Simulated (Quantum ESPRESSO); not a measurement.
**TiNi: 7 runs along one coordinate**

System: TiNi (P4/mmm, 2 atoms in the cell).
Method: Kohn-Sham DFT of a periodic cell, PBEsol, GBRV 1.5 PBEsol, spin-polarised (Quantum ESPRESSO 7.5).

The 7 runs differ only in the geometry, by an even scaling of the cell at fixed fractional positions. The structure derives from a Materials Project entry.

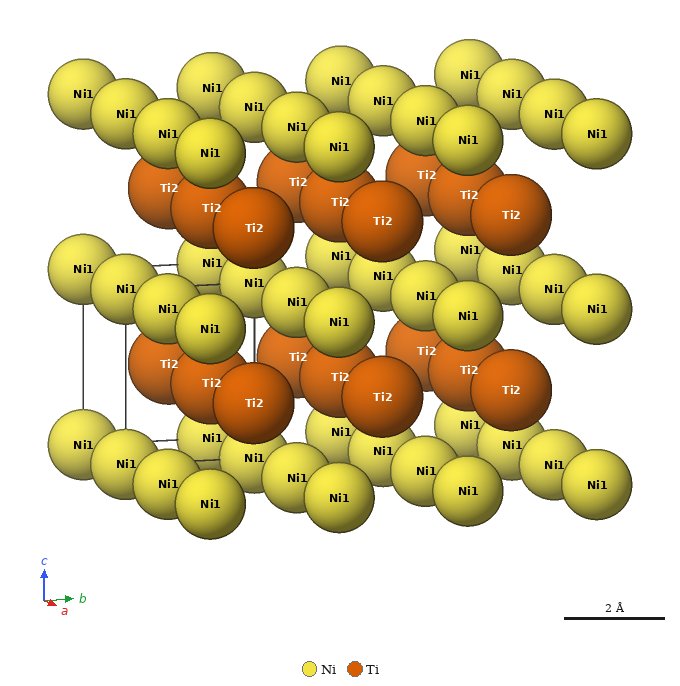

Figure 1. The structure of run 4 (spheres-only view of the cell of the calculation, repeated 3 × 3 × 2, seen slightly off an axis; atoms are numbered from 1 in the order of the input). An atom can appear more than once, as a periodic image.

**Input of run 4**
```
&CONTROL
  calculation = 'scf'
  prefix = 'pwscf'
  outdir = './tmp'
  pseudo_dir = './pseudo'
  tstress = .true.
  disk_io = 'nowf'
/
&SYSTEM
  ibrav = 0
  nat = 2
  ntyp = 2
  ecutwfc = 45
  ecutrho = 360
  nbnd = 25
  occupations = 'smearing'
  smearing = 'fd'
  degauss = 0.00367493
  nspin = 2
  starting_magnetization(1) = 0.0556
  starting_magnetization(2) = 0.0833
/
&ELECTRONS
  conv_thr = 4d-10
  electron_maxstep = 120
  mixing_beta = 0.3
/
ATOMIC_SPECIES
Ni    58.6934 ni_pbesol_v1.4.uspp.F.UPF
Ti    47.8670 ti_pbesol_v1.4.uspp.F.UPF
CELL_PARAMETERS angstrom
   2.7358030000    0.0000000000    0.0000000000
   0.0000000000    2.7358030000    0.0000000000
   0.0000000000    0.0000000000    3.5814100000
ATOMIC_POSITIONS crystal
Ni     0.0000000000    0.0000000000    0.0000000000
Ti     0.5000000000    0.5000000000    0.5000000000
K_POINTS automatic
10 10 8 0 0 0
```

Command:
```bash
OMP_NUM_THREADS=1 mpirun -n 2 pw.x -nk 2 -in pw.in > pw.out
```

Run 6 differs from it as follows:
```diff
-   2.7358030000    0.0000000000    0.0000000000
-   0.0000000000    2.7358030000    0.0000000000
-   0.0000000000    0.0000000000    3.5814100000
+   2.7718045364    0.0000000000    0.0000000000
+   0.0000000000    2.7718045364    0.0000000000
+   0.0000000000    0.0000000000    3.6285392204
```

**Results, with one run withheld**

| run | volume per atom (Å³) | free energy per atom, from the lowest run given (meV) | pressure (GPa) |
| --- | --- | --- | --- |
| 1 | 12.599 | 3.72 | 4.03 |
| 2 | 12.867 | 0.00 | 0.19 |
| 3 | 13.135 | 2.36 | −3.26 |
| 4 | 13.403 | 10.19 | −6.33 |
| 5 | 13.671 | 22.90 | −9.11 |
| 6 | 13.939 | ? | ? |
| 7 | 14.207 | 61.06 | −13.81 |

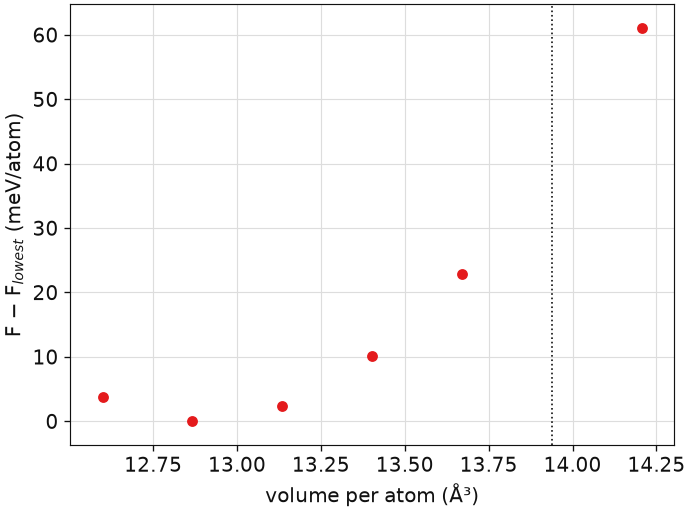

Figure 2. Free energy per atom of the runs given; the dotted line marks run 6.

Estimate the energy of run 6 from the others.

A cubic polynomial in V^(−2/3) (the Birch–Murnaghan form), fitted to the 6 runs given, misses them by under 0.01 meV per atom. With x = V^(−2/3) − 0.17817 Å⁻², it reads F = 6.4713 − 3499.7 x + 4.6993e+05 x² + 3.2749e+05 x³ (meV per atom). At run 6 it gives 40.01 meV per atom, and the run itself gives 40.01. The slope of the fit gives a pressure −dF/dV of −11.45 GPa there, and the run prints −11.59 GPa. The two needn't agree exactly: the fit is approximate, and the printed stress is taken on a finite basis. The fit has its minimum at 12.892 Å³ per atom, where V d²F/dV² gives 173 GPa. Cell shape and fractional positions are held, so this is the stiffness under even scaling; the relaxed bulk modulus wasn't computed.

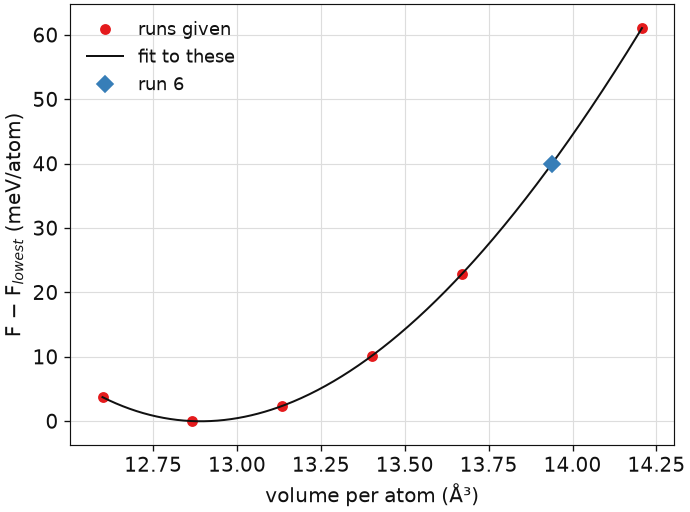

Figure 3. The fit and the withheld run.

**Some lines of the output (run 6)**
```
[...]
     total energy              =    -462.27822703 Ry
     total energy              =    -462.27824435 Ry
     total energy              =    -462.27824369 Ry
     total energy              =    -462.27824566 Ry
     total energy              =    -462.27824176 Ry
     total energy              =    -462.27825037 Ry
     total energy              =    -462.27825326 Ry
     total energy              =    -462.27825417 Ry
     total energy              =    -462.27825774 Ry
     the Fermi energy is    15.1559 ev
!    total energy              =    -462.27825776 Ry
     The total energy is F=E-TS. E is the sum of the following terms:
     Computing stress (Cartesian axis) and pressure
          total   stress  (Ry/bohr**3)                   (kbar)     P=     -115.92
```

Notes on the run: negative rho.

Time and hardware: 7 timed runs behind this (PBEsol single point; inputs of 2 atoms) needed 91 s to 1.9 min of wall time each (median 96 s), on 2 MPI ranks of AMD EPYC 7R43 (Zen 3). The hosts were shared with other jobs, which can slow a run.
